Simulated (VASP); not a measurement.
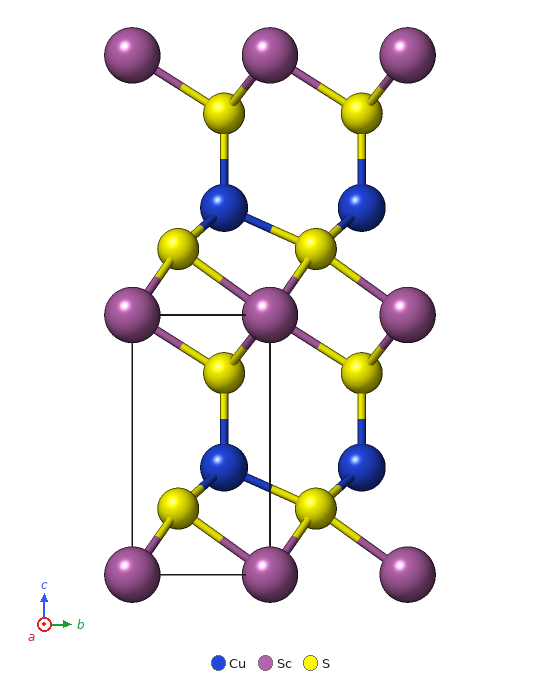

Projection along an edge of the hexagonal mesh, stacking direction c upwards. Every atom sits on one of the three columns of the mesh; call them A, B, C in the order in which they first turn up. The sequence starts with the first layer at or above the cell's origin.

ScCuS2. Coordinates: an entry of the Crystallography Open Database, as set up for an electronic-structure calculation.

Question: List the layers of one repeat.

Answer: Sc(A) – S(B) – Cu(C) – S(C) (four layers in 6.10 Å).

Question: How are the S layers alone stacked?

Answer: S layers alone: BC, the hexagonal close-packed type.

Question: Which positions between or in the S layers do the other atoms fill?

Answer: Cu: one tetrahedral site; Sc: one octahedral site (per hexagonal cell).

Heights of the layers:

```csv
layer,atoms (column),height (Å),to next (Å)
1,Sc(A),0.00,1.55
2,S(B),1.55,0.97
3,Cu(C),2.52,2.22
4,S(C),4.73,1.37
```

Run time: the PBE single point behind this (4 atoms in its input) took 51 s of wall time on one MPI rank of Intel Xeon Platinum 8559C (Emerald Rapids). Launch command: `mpirun -np 1 vasp_std > vasp.out`. The host was shared, so the time is rough.
